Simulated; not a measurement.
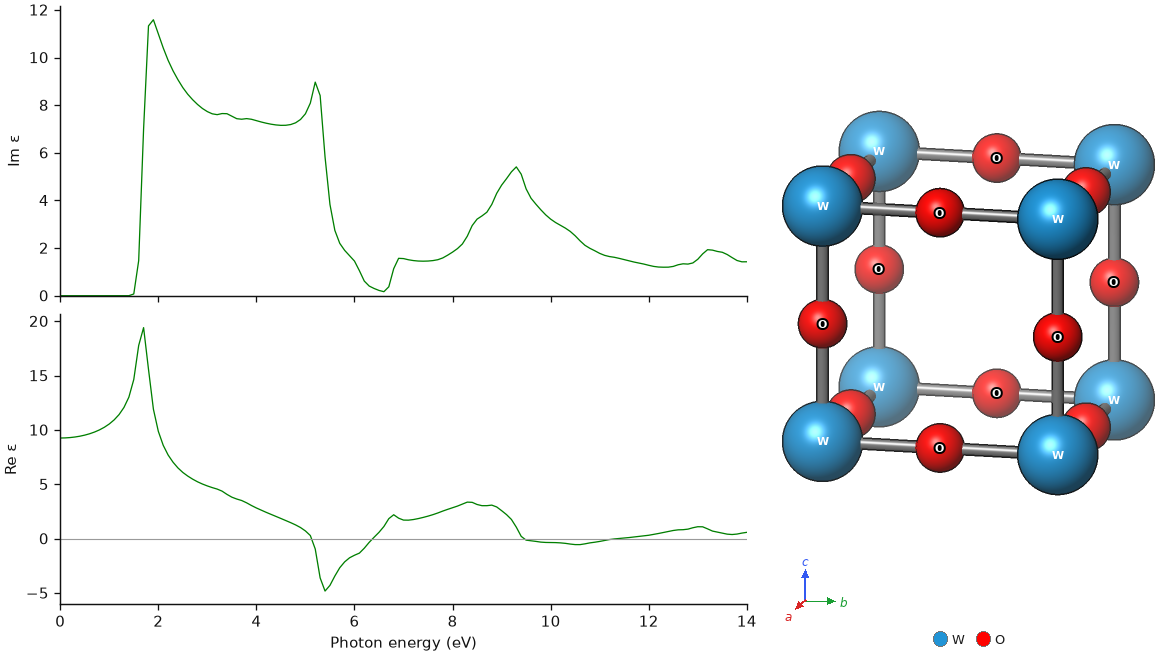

Imaginary and real parts of the dielectric function from interband transitions, 16×16×16 mesh, 0.1 eV broadening. The structure is drawn too.

Structure: WO₃, space group Pm-3m, 4 atoms in the cell.

Method: DFT PBEsol, scalar-relativistic, plane waves, PAW, no spin polarisation, 10×10×10 k mesh, 420 eV cutoff.

Q: Where does absorption set in?

A: The smallest direct gap is 1.62 eV; Im ε reaches a twentieth of its peak at about 1.6 eV.

Q: Where are the main peaks of Im ε?

A: The most prominent peaks of Im ε lie at 1.9 eV (12), 5.2 eV (9) and 9.3 eV (5.4).

Q: Is the response isotropic?

A: All three diagonal components agree, so the response is isotropic.

Q: Does it absorb visible light at this level?

A: It absorbs visible light at this level: direct transitions start below the visible range, in the infrared (semilocal gaps are too small, so the true onset lies higher).

Independent particles: no excitons or local fields. Re ε holds only the bands summed; completed, the static electronic values are 9.42. Spin-orbit coupling is left out, which matters for W.

Time and hardware: the PBEsol single point behind this (4 atoms in its input) needed 73 s on one thread of AMD EPYC 7R43 (Zen 3), with a peak memory of 1.2 GiB. Launch command: `dft run input.yaml --threads 1 --pin off --max-ram 3072MiB --backend cpu --events-out ev --progress --plain --runs-dir out`. The host was shared with other jobs. The program was a development build.
